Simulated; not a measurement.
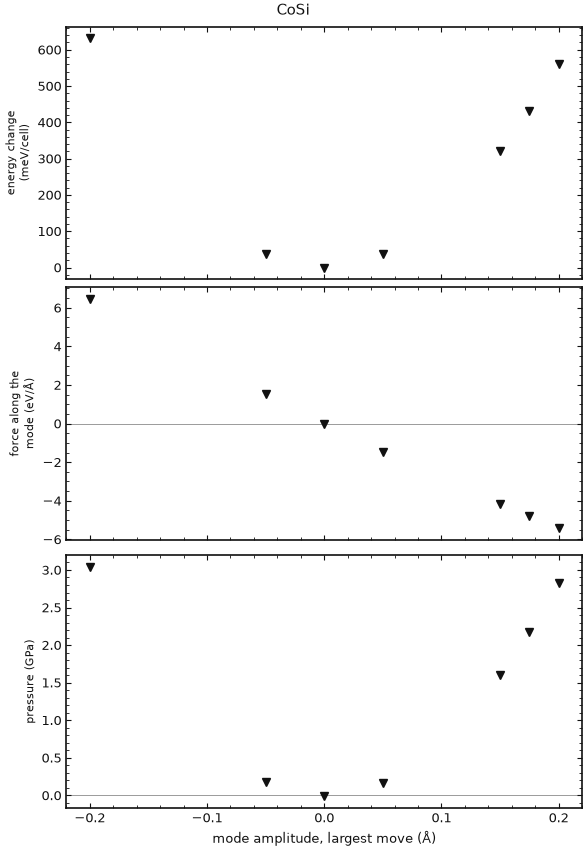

Plotted: energy change, force along the mode and pressure against mode amplitude for CoSi, space group P2_13 (No. 198).

The given structure:
```xyz
8
Lattice="4.4308 0.0000 0.0000 0.0000 4.4308 0.0000 0.0000 0.0000 4.4308" Properties=species:S:1:pos:R:3 pbc="T T T"
Co    0.6426    0.6426    0.6426
Co    1.5729    3.7883    2.8580
Co    2.8580    1.5729    3.7883
Co    3.7883    2.8580    1.5729
Si    3.7359    3.7359    3.7359
Si    2.9104    0.6949    1.5205
Si    1.5205    2.9104    0.6949
Si    0.6949    1.5205    2.9104
```

Displacement pattern for amplitude 1 (x, y, z for each atom, in the order of the cell):
| atom | x | y | z |
| --- | --- | --- | --- |
| Co1 | 0.58 | 0.58 | 0.58 |
| Co2 | 0.20 | −0.16 | −0.54 |
| Co3 | −0.54 | 0.20 | −0.16 |
| Co4 | −0.16 | −0.54 | 0.20 |
| Si5 | 0.18 | 0.18 | 0.18 |
| Si6 | 0.10 | −0.18 | −0.26 |
| Si7 | −0.26 | 0.10 | −0.18 |
| Si8 | −0.18 | −0.26 | 0.10 |

Method: a normal mode of the cell frozen into a crystal at growing amplitude, by plane-wave density functional theory with PAW datasets, free energies less that of the undisturbed cell, pressure positive in compression; scalar-relativistic. Level: PBE, no spin polarisation.

wave cutoff 420 eV; k mesh 10×10×10; occupations Gaussian; smearing width 0.15 eV; k shift (0, 0, 0) (mesh steps); start relaxed.

The points at mode amplitude −0.150 Å, −0.100 Å and 0.100 Å are left out of the plot. What values does the calculation give there?

| mode amplitude, largest move (Å) | energy change (meV/cell) | force along the mode (eV/Å) | pressure (GPa) |
| --- | --- | --- | --- |
| −0.150 | 351.3 | 4.8 | 1.691 |
| −0.100 | 154.0 | 3.1 | 0.738 |
| 0.100 | 144.6 | −2.8 | 0.710 |

Keep in mind: no spin polarisation, a magnetic state may lie lower.

Time and hardware: 10 of the runs behind this (PBE single point; inputs of 8 atoms) took 16 to 38 s of wall time each (median 33 s), on 2 threads of Intel Xeon Platinum 8259CL (Skylake/Cascade Lake) or Intel Xeon at 2.7 GHz. Launch command: `dft run input.yaml --threads 2 --pin off --max-ram 5120MiB --backend cpu --events-out ev --progress --plain --runs-dir out`. The hosts were shared with other jobs. The program was a development build.
